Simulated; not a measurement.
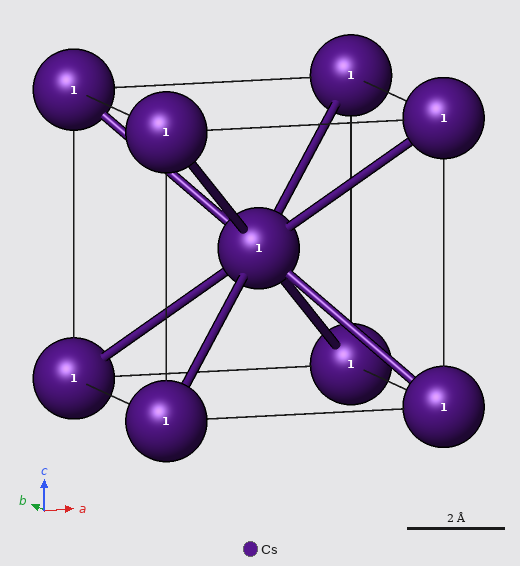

This is a symmetric starting cell of Cs. A ball-and-stick model of the conventional cell (2 times the calculation's cell), seen slightly off an axis. Lengths and directions refer to the drawn axes.

These are results of DFT r2SCAN, scalar-relativistic, plane waves, PAW, not measurements. Set-up: plane-wave cutoff 500 eV; k-point mesh 10 × 10 × 10; occupations gaussian; smearing width 0.1 eV; no spin polarisation.

Now this is done to it. All lengths are scaled by +1.4 % (volume +4.3 %), the atoms keeping their fractional coordinates. No relaxation follows. The starting cell wasn't computed here and needn't be at equilibrium, so the pressure needn't be due to the change alone.

The input:
```yaml
crystal:
  lattice:
    - [-3.0650568, 3.0650568, 3.0650568]
    - [3.0650568, -3.0650568, 3.0650568]
    - [3.0650568, 3.0650568, -3.0650568]
  atoms:
    - { symbol: Cs, position: [0.0, 0.0, 0.0] }
basis:
  ecutwfc: 500
kpoints:
  mp_grid: { grid: [10, 10, 10] }
hamiltonian:
  xc: r2scan
scf:
  occupations: { method: gaussian, width: 0.1 }
output:
  forces: true
  stress: true
  eigenvalues: true
```

Question: Predict the response.

Answer: Some distances before and after: Cs–Cs 5.235 → 5.309 Å. The space group stays Im-3m (No. 229). The pressure is 0.1 GPa (not all of it need come from the change, since the unchanged cell can be under pressure at this level too). All forces vanish by symmetry.

The changed structure in the same view:

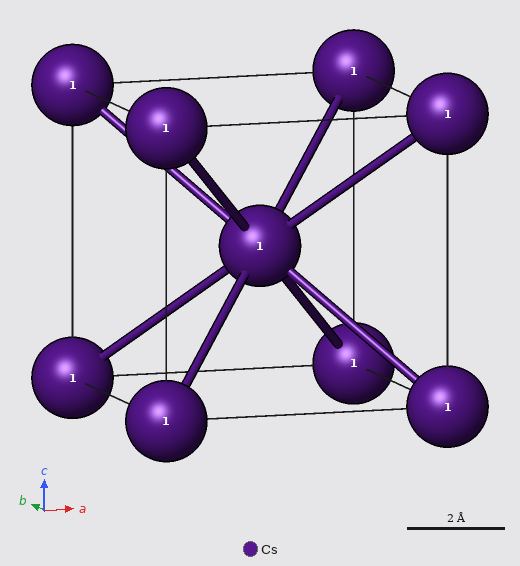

The r2SCAN single point behind this took 7.8 s (wall time) on one thread (processor not recorded). The program was a development build.
